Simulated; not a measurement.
# FeGe2: what the fields show

Input file:

```
crystal:
  lattice:
    - [-2.9595565636, 2.9595565636, 2.45140301]
    - [2.9595565636, -2.9595565636, 2.45140301]
    - [2.9595565636, 2.9595565636, -2.45140301]
  atoms:
    - { symbol: Fe, position: [0.75, 0.75, 0.0], spin: 1.42 }
    - { symbol: Fe, position: [0.25, 0.25, 0.0], spin: 1.42 }
    - { symbol: Ge, position: [0.15489261, 0.65489261, 0.80978522] }
    - { symbol: Ge, position: [0.34510739, 0.15489261, 0.5] }
    - { symbol: Ge, position: [0.65489261, 0.84510739, 0.5] }
    - { symbol: Ge, position: [0.84510739, 0.34510739, 0.19021478] }
basis:
  ecutwfc: 420
kpoints:
  mp_grid: { grid: [10, 10, 10] }
hamiltonian:
  xc: pbesol
scf:
  occupations: { method: gaussian, width: 0.1 }
output:
  forces: true
  stress: true
  eigenvalues: true
  populations: true
  write_density: true
  write_potential: true
  elf: true
  volumetric_format: npy
magnetization:
  spin_polarized: true
relax:
  adjacent_minimum: "off"
  f_tol: 0.005
  max_steps: 80
  cell: { stress_tol: 0.05 }
```

Launched as:

```sh
dft run input.yaml --threads 2 --pin off --max-ram 5120MiB --backend cpu --events-out ev --progress --plain --runs-dir out
```

Below, planes, directions and counts refer to the conventional cell (a = 5.81 Å, b = 5.81 Å, c = 4.88 Å, α = 90.00°, β = 90.00°, γ = 90.00°).

The fields are those of the run's last geometry, not of the input's.

Space group I4/mcm; a cell that goes back to a database of computed crystals (as listed there, or changed since), not necessarily the ambient phase; spin-polarised.

Computed with an electronic-structure code, DFT PBEsol, scalar-relativistic, plane waves, PAW.

The density is the valence pseudo-density of a PAW calculation; it isn't the true density close to the nuclei.

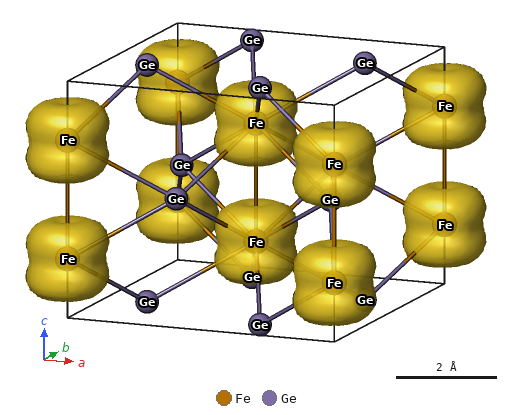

Figure 1. Isosurfaces of the spin density at +0.06 (yellow) and −0.06 e/Å³ (cyan), seen slightly off an axis. Sticks mark near contacts.

Where is the spin, and how is it ordered?

The largest spin moments sit on Fe: +1.2 μB (×4) in one cell of 12 atoms: parallel moments (a ferromagnetic arrangement) in this solution. The cell of the calculation (6 atoms) carries 2.1 μB of net spin moment. Only one sign reaches the isovalue.

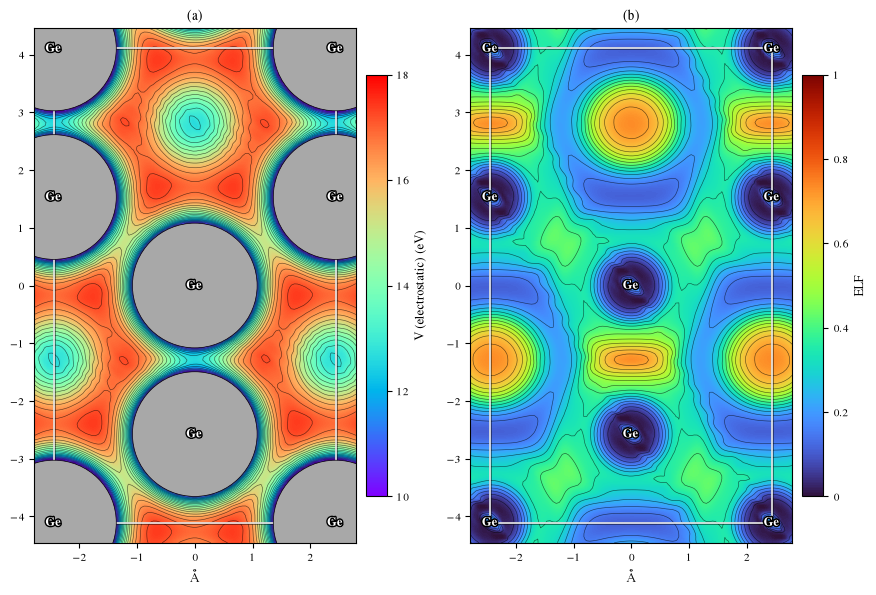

Figure 2. (a) electrostatic potential (local pseudopotential plus Hartree) felt by an electron; (b) electron localisation function on the (11̄0) plane of the conventional cell. Grey discs cover the atomic cores in the potential map.

Read the bonding off the picture.

- The section cuts through Ge sites.
- Ge–Ge (2.57 Å): the ELF peaks at about 0.75 between the atoms.
- Outside the cores the potential energy rises away from the atoms and is highest about 1.8 Å from the nearest atoms; its zero is arbitrary.

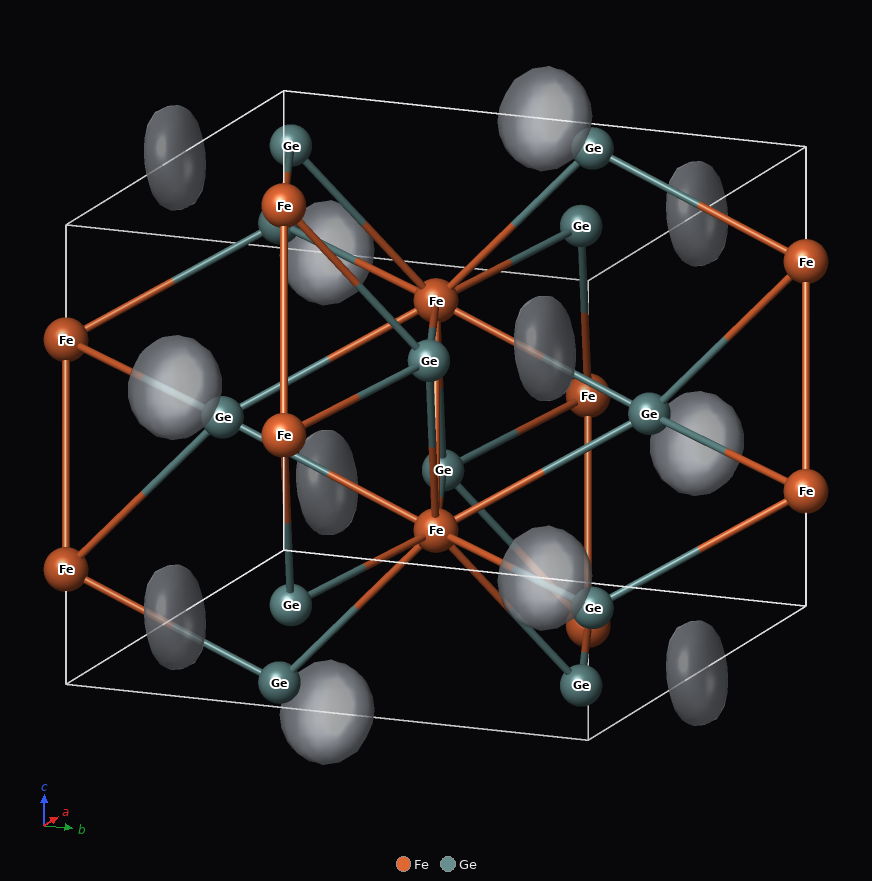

Figure 3. Isosurface of the electron localisation function at 0.6 (grey), seen at an oblique angle. Core shells and regions of very low density are left out. Sticks mark near contacts.

Describe the localisation domains.

At this value the surface marks out four regions between bonded Ge–Ge atoms, counted in one cell of 12 atoms. Any copies at cell faces, edges or corners count once. Profiles from the grid: Fe–Fe (2.44 Å): the ELF is about 0.30 at the midpoint. Fe–Ge (2.51 Å): the ELF is about 0.45 at the midpoint.

Metal or insulator at this level of theory?

It is gapless in this calculation (a metal or semimetal).
